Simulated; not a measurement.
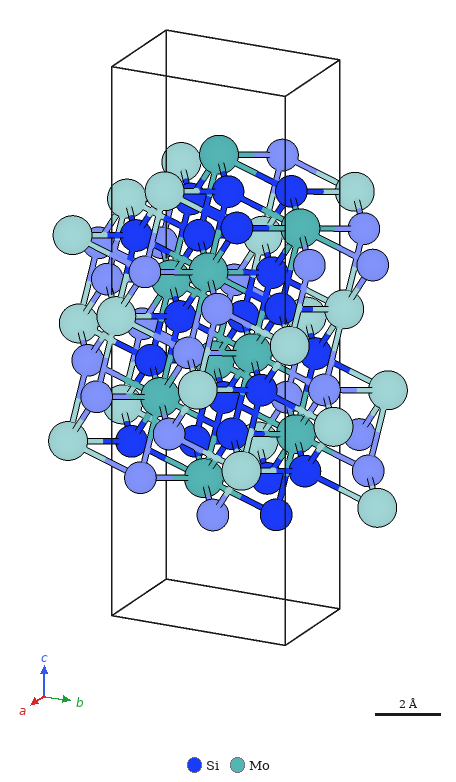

**Figure 1.** The structure (ball-and-stick view of the cell of the calculation, with the vacuum cut short, seen slightly off an axis; neighbours outside the cell are drawn fainter). An atom can appear more than once, as a periodic image.

## Single-point calculation, with input and output: MoSi2 (part 1 of 2)

System: MoSi2 (slab, 24 atoms in the cell).
Method: DFT PBEsol, scalar-relativistic, plane waves, PAW, no spin polarisation.

The structure derives from an entry of the Crystallography Open Database. It belongs to a series of runs on one base structure; here: (2 1 1) slab cut from the bulk. Figures and captions count atoms from 1; the log counts them from 0 in places.

**Input file**
```yaml
crystal:
  lattice:
    - [4.5146191189, 0.0, 0.0]
    - [1.1334210364, 6.2809424362, 0.0]
    - [0.0, 0.0, 25.757638194]
  atoms:
    - { symbol: Si, position: [0.5460207231, 0.8054374528, 0.2911757648] }
    - { symbol: Si, position: [0.0990585732, 0.6138822456, 0.3091503544] }
    - { symbol: Mo, position: [0.6450792963, 0.4193196984, 0.327407138] }
    - { symbol: Si, position: [0.1911000194, 0.2247571512, 0.3456639215] }
    - { symbol: Si, position: [0.7441378695, 0.0332019441, 0.3636385112] }
    - { symbol: Mo, position: [0.2901585926, 0.8386393968, 0.3818952947] }
    - { symbol: Si, position: [0.8361793157, 0.6440768496, 0.4001520783] }
    - { symbol: Si, position: [0.3892171658, 0.4525216425, 0.4181266679] }
    - { symbol: Mo, position: [0.9352378889, 0.2579590952, 0.4363834515] }
    - { symbol: Si, position: [0.481258612, 0.063396548, 0.454640235] }
    - { symbol: Si, position: [0.034296462, 0.8718413409, 0.4726148247] }
    - { symbol: Mo, position: [0.5803171852, 0.6772787936, 0.4908716082] }
    - { symbol: Si, position: [0.1263379083, 0.4827162464, 0.5091283918] }
    - { symbol: Si, position: [0.6793757583, 0.2911610393, 0.5271029814] }
    - { symbol: Mo, position: [0.2253964815, 0.0965984921, 0.545359765] }
    - { symbol: Si, position: [0.7714172046, 0.9020359448, 0.5636165485] }
    - { symbol: Si, position: [0.3244550546, 0.7104807377, 0.5815911382] }
    - { symbol: Mo, position: [0.8704757777, 0.5159181905, 0.5998479217] }
    - { symbol: Si, position: [0.4164965009, 0.3213556432, 0.6181047053] }
    - { symbol: Si, position: [0.9695343509, 0.1298004361, 0.6360792949] }
    - { symbol: Mo, position: [0.515555074, 0.9352378889, 0.6543360785] }
    - { symbol: Si, position: [0.0615757972, 0.7406753416, 0.672592862] }
    - { symbol: Si, position: [0.6146136472, 0.5491201345, 0.6905674517] }
    - { symbol: Mo, position: [0.1606343703, 0.3545575873, 0.7088242352] }
basis:
  ecutwfc: 420
kpoints:
  mp_grid: { grid: [8, 6, 1] }
hamiltonian:
  xc: pbesol
scf:
  occupations: { method: gaussian, width: 0.1 }
output:
  forces: true
  stress: true
  eigenvalues: true
efield:
  axis: 3
  dipole_correction: true
  ramp_width: 0.04
```

Command:
```bash
dft run input.yaml --threads 2 --pin off --max-ram 5120MiB --backend cpu --events-out ev --progress --plain --runs-dir out
```

**Output**
```
Engine: dft, x86_64-unknown-linux-gnu
Pseudopotentials: kind: paw
Pseudopotential: Si, paw, valence charge 4, recommended cutoff 420 eV (normal), Si.paw
Pseudopotential: Mo, paw, valence charge 14, recommended cutoff 420 eV (normal), Mo.paw
Functional definition: PBEsol
  exchange = pbesol_x
  correlation = pbesol_c
Crystal: 24 atoms, lattice volume = 730.385 Å³
Basis set: ecut = 420 eV, 14309 PW (Γ), exchange–correlation on 64×90×360 points (8 copies of the dense FFT grid, shifted against one another)
Bands: 112, of which v1, the nominal top of the filled ones, is band 88 counted from 1 (87 counted from 0)
Symmetry: 1 space group operations
Space group: P1 (ITA 1), of the structure as read, at distance tolerance 9.0e-5 Å
k-points: 26 of 48 (time reversal used)
Non-local potential: Si, projectors of the file, l = 0: 2, l = 1: 2, l = 2: 2
Non-local potential: Mo, projectors of the file, l = 0: 3, l = 1: 2, l = 2: 2, l = 3: 1
PAW form: soft (Blöchl's): semilocal exchange-correlation on the pseudo side does not see the compensation charge
PAW frozen core: Si, regenerated for the run's functional, and the local potential with it (the file was generated under x = pbe(κ = 0.804, μ = 0.2195149727645171), c = pbe(β = 0.06672455060314922))
PAW frozen core: Mo, regenerated for the run's functional, and the local potential with it (the file was generated under x = pbe(κ = 0.804, μ = 0.2195149727645171), c = pbe(β = 0.06672455060314922))
PAW one-centre angular grid: Si, 110 points (default); XC on 64 Gauss nodes
PAW one-centre angular grid: Mo, 590 points (default); XC on 64 Gauss nodes
Initial density: superposition of atomic densities (neutral atoms: chi_scale 0, normalization atom), corrected by the library's trained network
Initial wavefunctions: pseudopotential atomic-orbital guess
Functional: x = pbesol(κ = 0.804, μ = 0.12345679012345678), c = pbesol(β = 0.046)
SCF iter   1: F=—  HF=-49127.123084 eV  |F-HF|=—  |Δ(HF+E_count)|=         —  Δρ=6.17e-3  dr2=1.80e0  ethr=1.77e-3  p=0.154 e·Å  D=3.81e-2 V/Å  ΔV_dip=-0.98 eV  dr2_dipole=2.42e-1  V_vac-E_F(+/−)=3.71/4.69 eV  ⟨swp⟩=10.9  Hψ=17397  notcnv=0  defer=14
efield: sawtooth ramp at fractional position 0.9800 (placed from the atoms, in the widest stretch of the axis that holds none; the zero of the levels goes with the place), width 0.0400; the density the first Hamiltonian is built on has a dipole p = 0.154 e·Å; the dipole correction subtracts the counter field D = 3.81e-2 V/Å, which shifts the + side's vacuum level by -0.98 eV against the − side's; the planar-averaged density in the ramp window peaks in size at 2.6e-5 e/Å³
preconditioner: auto → LDOS  [metal: Δε(μ)=0.002 eV  Ē_g=6.484 eV  σ=0.100 eV  W_gap=0.01  n_scr=126 (ndim 8)  ℏωp=14.5 eV  f_vac=0.476  D(μ)=11.35/eV (n_scr^D=58)  β→1.0]
SCF iter   2: F=—  HF=-49127.079118 eV  |F-HF|=—  |Δ(HF+E_count)|=   4.40e-2  Δρ=3.76e-3  dr2=5.01e-1  ethr=1.02e-3  p=0.183 e·Å  D=4.54e-2 V/Å  ΔV_dip=-1.17 eV  dr2_dipole=3.47e-2  V_vac-E_F(+/−)=3.66/4.83 eV  ⟨swp⟩=3.1  Hψ=4599  notcnv=0  defer=410
SCF iter   3: F=—  HF=-49127.027402 eV  |F-HF|=—  |Δ(HF+E_count)|=   5.17e-2  Δρ=1.26e-3  dr2=6.18e-2  ethr=2.85e-4  p=0.181 e·Å  D=4.49e-2 V/Å  ΔV_dip=-1.16 eV  dr2_dipole=6.40e-3  V_vac-E_F(+/−)=3.69/4.85 eV  ⟨swp⟩=2.0  Hψ=3900  notcnv=0  defer=410
SCF iter   4: F=—  HF=-49127.021335 eV  |F-HF|=—  |Δ(HF+E_count)|=   6.07e-3  Δρ=3.73e-4  dr2=3.99e-3  ethr=3.51e-5  p=0.185 e·Å  D=4.57e-2 V/Å  ΔV_dip=-1.18 eV  dr2_dipole=6.55e-4  V_vac-E_F(+/−)=3.68/4.86 eV  ⟨swp⟩=2.5  Hψ=4619  notcnv=0  defer=410
SCF iter   5: F=—  HF=-49127.021310 eV  |F-HF|=—  |Δ(HF+E_count)|=   2.50e-5  Δρ=1.51e-4  dr2=5.12e-4  ethr=2.27e-6  p=0.187 e·Å  D=4.63e-2 V/Å  ΔV_dip=-1.19 eV  dr2_dipole=2.70e-5  V_vac-E_F(+/−)=3.68/4.87 eV  ⟨swp⟩=2.1  Hψ=3628  notcnv=0  defer=410
SCF iter   6: F=—  HF=-49127.021339 eV  |F-HF|=—  |Δ(HF+E_count)|=   2.89e-5  Δρ=6.49e-5  dr2=8.80e-5  ethr=2.91e-7  p=0.188 e·Å  D=4.67e-2 V/Å  ΔV_dip=-1.20 eV  dr2_dipole=6.85e-7  V_vac-E_F(+/−)=3.68/4.88 eV  ⟨swp⟩=2.2  Hψ=4060  notcnv=0  defer=410
SCF iter   7: F=—  HF=-49127.021376 eV  |F-HF|=—  |Δ(HF+E_count)|=   3.68e-5  Δρ=2.76e-5  dr2=1.80e-5  ethr=5.00e-8  p=0.189 e·Å  D=4.69e-2 V/Å  ΔV_dip=-1.21 eV  dr2_dipole=1.13e-6  V_vac-E_F(+/−)=3.68/4.88 eV  ⟨swp⟩=2.1  Hψ=4260  notcnv=0  defer=258
SCF iter   8: F=—  HF=-49127.021377 eV  |F-HF|=—  |Δ(HF+E_count)|=   1.01e-6  Δρ=9.85e-6  dr2=2.51e-6  ethr=1.02e-8  p=0.189 e·Å  D=4.69e-2 V/Å  ΔV_dip=-1.21 eV  dr2_dipole=4.25e-7  V_vac-E_F(+/−)=3.68/4.89 eV  ⟨swp⟩=2.5  Hψ=4267  notcnv=0  defer=258
SCF iter   9: F=—  HF=-49127.021377 eV  |F-HF|=—  |Δ(HF+E_count)|=   3.51e-7  Δρ=4.09e-6  dr2=4.07e-7  ethr=1.42e-9  p=0.190 e·Å  D=4.70e-2 V/Å  ΔV_dip=-1.21 eV  dr2_dipole=1.27e-7  V_vac-E_F(+/−)=3.68/4.89 eV  ⟨swp⟩=2.6  Hψ=4360  notcnv=0  defer=258
SCF iter  10: F=-49127.021377 eV  HF=-49127.021377 eV  |F-HF|=1.10e-8  |Δ(HF+E_count)|=   1.50e-7  Δρ=1.72e-6  dr2=5.39e-8  ethr=5.68e-11  p=0.190 e·Å  D=4.70e-2 V/Å  ΔV_dip=-1.21 eV  dr2_dipole=1.45e-8  V_vac-E_F(+/−)=3.68/4.89 eV  ⟨swp⟩=21.6  Hψ=16885  notcnv=0
SCF 1 converged in 10 iterations: F = -49127.021377 eV  dr2 = 5.39e-8
  greatest PAW one-centre occupation: 0.999 electrons in one spin orbital (limit 2), on the Mo atom at site 5 (counted from 0), in its partial waves of l = 0
```

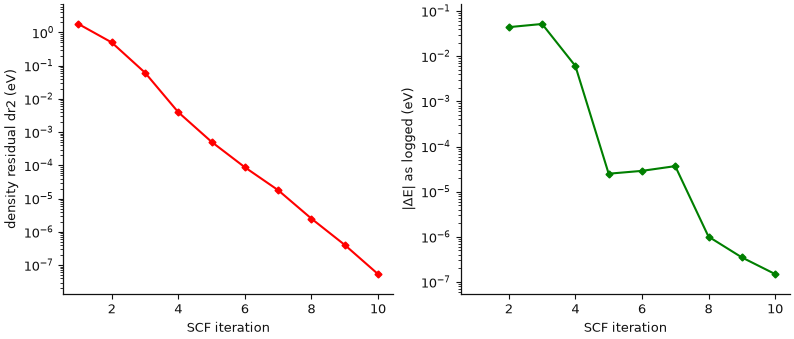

**Figure 2.** Convergence of the self-consistent field: density residual dr2 and size of the energy change against the SCF iteration. The residual falls at every step.

```
SCF converged after 10 iterations
Free energy (F): -49127.021377 eV
Harris-Foulkes:  -49127.021377 eV  (|F-HF|=1.10e-8)
Internal energy: -49126.954061 eV  (E = F + TS)
E sigma→0 (E₀):  -49126.987719 eV
Entropy (-TS):   -0.067316 eV (-2.805 meV/atom)
Fermi energy:    4.537703 eV
Dipole field:    D = 0.047087 V/Å  (p = 0.190060 e·Å, saw-weighted, corrected)
Work function:   Φ+ = 3.6755 eV   Φ− = 4.8883 eV
Levels:          The Fermi level and band energies are counted from a zero that moves with the ramp; work functions are not
--- Per-component energies (eV) ---
  E_band       = -2311.639165
  E_kinetic    = 4225.198680
  E_local      = -143151.246109  (includes V_loc(G=0)·N_el)
  E_nonlocal   = 1564.477001
  E_hartree    = 69429.663926
  E_xc         = -2356.148641
  E_vxc        = -2606.107836  (∫ρ·V_xc dr)
  E_paw        = -33133.352389  (= ΣΔE_a)
  E_vpaw       = -1201.584826  (= ΣTr[D̂ρ^β])
  E_aug_tail   = 0.000303  (compensation charges beyond the density's cutoff)
  E_efield     = 0.004475  (sawtooth field / dipole correction)
  E_vefield    = -1.743298  (∫n·V_field dr)
  E_ewald      = 54292.269328
  E_core_change = 2.179365  (= ΣΔE_core)
  E_smearing   = -0.067316  (= −TS)
  E_closure    = 0.000000  (closes the sum)
  Σ components = -49127.021377   (vs F -49127.021377, Δ=0.00e0)
--- Forces (eV/Å), atoms counted from 1 ---
  atom   1  Si    -0.18349498    -0.05636530    -0.41437567
  atom   2  Si     0.23181936     0.08170728     0.14967049
  atom   3  Mo    -0.10210581     0.08069385     1.50927798
  atom   4  Si     0.04602536     0.04651507    -0.08074842
  atom   5  Si    -0.05715115     0.40754960    -0.61173344
  atom   6  Mo     0.07936405    -0.18818830     0.47391792
  atom   7  Si     0.02080296    -0.22772439    -0.55378246
  atom   8  Si     0.07963548    -0.22922150    -0.49616228
  atom   9  Mo     0.06665449    -0.06572513     0.45439854
  atom  10  Si     0.04606559     0.08201771    -0.15599079
  atom  11  Si    -0.03808362     0.04042919    -0.04373060
  atom  12  Mo    -0.09861838     0.05331971    -0.27094434
  atom  13  Si    -0.02510989     0.01479378     0.11233603
  atom  14  Si    -0.01035286    -0.01580126     0.08483221
  atom  15  Mo     0.03076787    -0.00375892     0.00510471
  atom  16  Si    -0.06386336    -0.00111669     0.51679917
  atom  17  Si    -0.02130438     0.05258293     0.54546599
  atom  18  Mo     0.00748976     0.18896300    -0.65767093
  atom  19  Si     0.09194640     0.12494221     1.07078106
  atom  20  Si    -0.25655807     0.13495404     1.04005313
  atom  21  Mo     0.16460476    -0.11929559    -0.83896021
  atom  22  Si     0.08554715    -0.29079720     0.22436077
  atom  23  Si    -0.25495089    -0.45742116     0.29882758
  atom  24  Mo     0.16087759     0.34695962    -2.36173436
  max |Σ_I F_I| component: 1.26e-5 eV/Å
--- Stress (GPa, compression-positive) ---
       -2.867724       0.303897      -0.073522
        0.303897      -2.264828      -0.256966
       -0.073522      -0.256966      -1.856596
  P = ⅓ Tr σ = -2.3297 GPa (-23.297 kbar)
--- Band table (eV; the first three rows and the last of 26) ---
```

Run time: the PBEsol single point behind this (24 atoms in its input) needed 1.8 min of wall time on 2 threads of AMD EPYC 7R43 (Zen 3), with a peak memory of 2.2 GiB. The host was shared, and the program was a development build.
